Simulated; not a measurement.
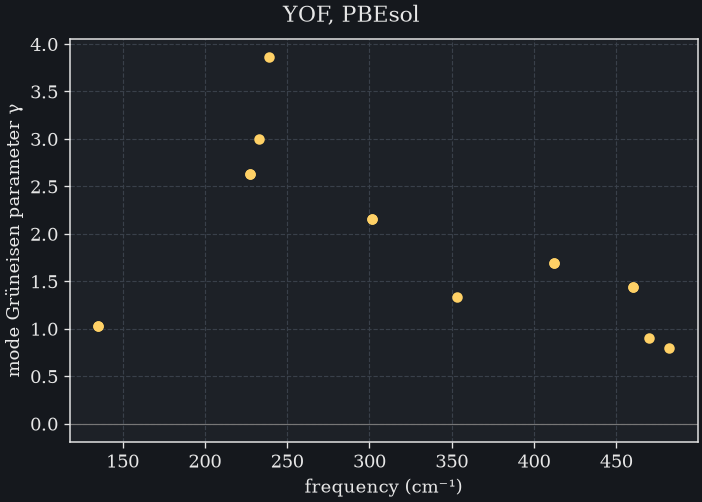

The figure shows the mode Grüneisen parameters against frequency for YOF, space group R-3m (No. 166).

The given structure:
```xyz
6
Lattice="1.8870 1.0895 6.2733 -1.8870 1.0895 6.2733 0.0000 -2.1789 6.2733" Properties=species:S:1:pos:R:3 pbc="T T T"
Y     0.0000    0.0000    4.5406
Y     0.0000    0.0000   14.2794
O     0.0000    0.0000    2.2873
O     0.0000    0.0000   16.5327
F     0.0000    0.0000    6.9607
F     0.0000    0.0000   11.8593
```

Calculation: mode Grüneisen parameters, minus d ln(frequency) over d ln(volume), from cells at 0.98 and 1.02 times the rest volume with shape and atoms relaxed, modes matched by rank; plane waves with PAW datasets, Γ-centred k mesh. Level: PBEsol, no spin polarisation.

- wave cutoff: 420 eV
- k mesh: 6×6×6
- occupations: fixed
- phonon method: linear response
- q mesh: 1×1×1

Q: What range do the mode Grüneisen parameters cover, and does any mode soften under pressure?

A: They run from 0.80 to 3.86; none is negative, so every mode shown stiffens under compression.

Wall time of the runs: PBEsol cell relaxation (6 atoms), 9.1 s; PBEsol fixed-volume relaxation (2 runs, 6 atoms), 29 to 36 s each; PBEsol phonon run (3 runs), 5.4 to 8.9 min each. They ran on 2 threads of AMD EPYC (Zen 3) or Arm Neoverse V1. Each time covers all that its run computed. The hosts were shared, and the program was a development build.
